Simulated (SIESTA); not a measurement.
# Energy of MoPt along an even scaling of the cell

System: MoPt (2 atoms in the cell).
Method: Kohn-Sham DFT of a periodic cell, PBEsol, PseudoDojo 0.4 standard, converted to PSML, no spin polarisation (SIESTA 5.4.2).

The 7 runs differ only in the geometry, by an even scaling of the cell at fixed fractional positions. The structure derives from a Materials Project entry.

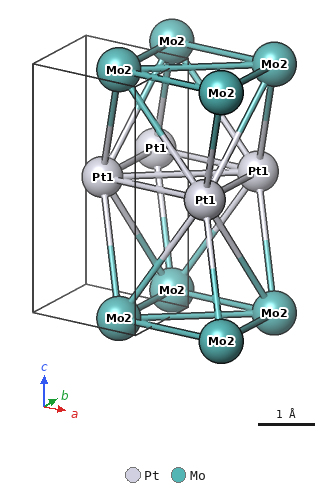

Figure 1. The structure of run 4 (ball-and-stick view of the cell of the calculation, repeated 2 × 2 × 1, seen slightly off an axis; atoms are numbered from 1 in the order of the input). An atom can appear more than once, as a periodic image.

### Input of run 4
```
SystemName                      MoPt
SystemLabel                     MoPt
NumberOfSpecies                 2
NumberOfAtoms                   2
%block ChemicalSpeciesLabel
  1  78 Pt
  2  42 Mo
%endblock ChemicalSpeciesLabel

LatticeConstant                 1.0 Ang
%block LatticeVectors
     2.8214747274     0.0000000000     0.0000000000
    -1.4107373637     2.4434687900     0.0000000000
     0.0000000000     0.0000000000     4.5270880000
%endblock LatticeVectors
AtomicCoordinatesFormat         Fractional
%block AtomicCoordinatesAndAtomicSpecies
     0.3333333333     0.6666666667     0.5000000000  1  Pt
     0.6666666667     0.3333333333     0.0000000000  2  Mo
%endblock AtomicCoordinatesAndAtomicSpecies

%block kgrid.MonkhorstPack
   11   0   0  0.0
    0  11   0  0.0
    0   0   6  0.0
%endblock kgrid.MonkhorstPack
XC.Functional                   GGA
XC.Authors                      PBEsol
PAO.BasisSize                   DZP
PAO.EnergyShift                 0.003 Ry
Mesh.Cutoff                     800 Ry
OccupationFunction              FD
ElectronicTemperature           0.05 eV
MaxSCFIterations                120
SCF.MustConverge                false
SCF.Mixer.Method                Pulay
SCF.Mixer.Weight                0.25
SCF.Mixer.History               8
SCF.DM.Tolerance                5.0e-05
SCF.H.Tolerance                 1.0e-03 eV
WriteForces                     true
Charge.Mulliken                 end
%block PAO.Basis
  Pt 5
  n=5 0 2
    2.732 0.000
  n=6 0 2
    7.268 0.000
  n=5 1 2
    3.260 0.000
  n=6 1 1
    7.268
  n=5 2 2
    5.669 0.000
  Mo 5
  n=4 0 2
    3.234 0.000
  n=5 0 2
    8.897 0.000
  n=4 1 2
    3.729 0.000
  n=5 1 1
    8.897
  n=4 2 2
    6.735 0.000
%endblock PAO.Basis
```

Command:
```bash
siesta < MoPt.fdf > MoPt.out 2>&1
```

Run 5 differs from it as follows:
```diff
-     2.8214747274     0.0000000000     0.0000000000
-    -1.4107373637     2.4434687900     0.0000000000
-     0.0000000000     0.0000000000     4.5270880000
+     2.8401605351     0.0000000000     0.0000000000
+    -1.4200802675     2.4596511741     0.0000000000
+     0.0000000000     0.0000000000     4.5570695890
```

### Results, with one run withheld

```tsv
run	volume per atom (Å³)	free energy per atom, from the lowest run given (meV)	pressure (GPa)
1	14.669	13.23	10.35
2	14.981	0.12	3.29
3	15.293	0.00	−3.00
4	15.605	11.40	−8.55
5	15.917	?	?
6	16.230	63.47	−17.76
7	16.542	101.85	−21.53
```

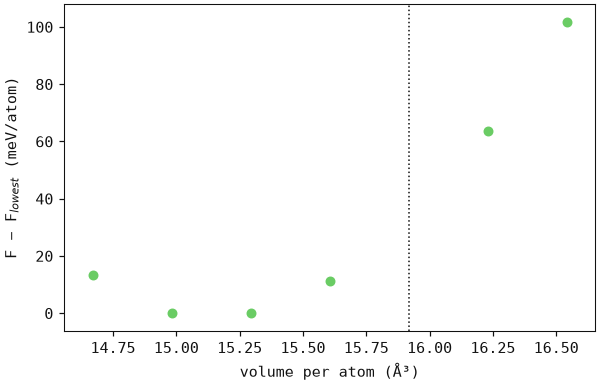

Figure 2. Free energy per atom of the runs given; the dotted line marks run 5.

Estimate the energy of run 5 from the others.

A cubic polynomial in V^(−2/3) (the Birch–Murnaghan form), fitted to the 6 runs given, misses them by at most 0.01 meV per atom. With x = V^(−2/3) − 0.16065 Å⁻², it reads F = 7.6927 − 6597.9 x + 1.178e+06 x² + 3.8792e+06 x³ (meV per atom). At run 5 it gives 32.91 meV per atom, and the run itself gives 32.99. The slope of the fit gives a pressure −dF/dV of −13.44 GPa there, and the run prints −13.45 GPa. The fit has its minimum at 15.138 Å³ per atom, where V d²F/dV² gives 304 GPa. Cell shape and fractional positions are held, so this is the stiffness under even scaling; the relaxed bulk modulus wasn't computed.

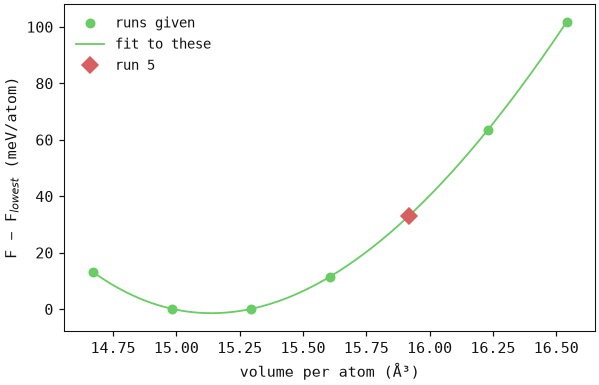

Figure 3. The fit and the withheld run.

### Some lines of the output (run 5)
```
[...]
outcell: Cell volume (Ang**3)        :     31.8348
stepf: Fermi-Dirac step function
siesta: Etot    =     -5455.010246
siesta: FreeEng =     -5455.022143
        iscf     Eharris(eV)        E_KS(eV)     FreeEng(eV)     dDmax    Ef(eV) dHmax(eV)
siesta: E_KS(eV) =            -5464.4629
siesta: E_KS - E_eggbox =     -5464.4629
siesta: Etot    =     -5464.462948
siesta: FreeEng =     -5464.473946
siesta:         Fermi =      -4.198580
siesta: Cell volume =         31.834796 Ang**3
    Orbital volume contribution        =           2.573515 eV
```

Notes: Points of doubt noted for this run: mulliken charges of long orbitals. Spin–orbit coupling is left out, which matters for Pt. With a small basis of atomic orbitals these values can differ much from converged plane-wave results.

Time and hardware: 7 timed runs behind this (PBEsol single point; inputs of 2 atoms) took 69 to 87 s of wall time each (median 75 s), on one thread of Intel Xeon 6975P-C (Granite Rapids). Launch command of the longest: `siesta MoPt.fdf > MoPt.out 2>&1`. The hosts were shared with other jobs, which can slow a run.
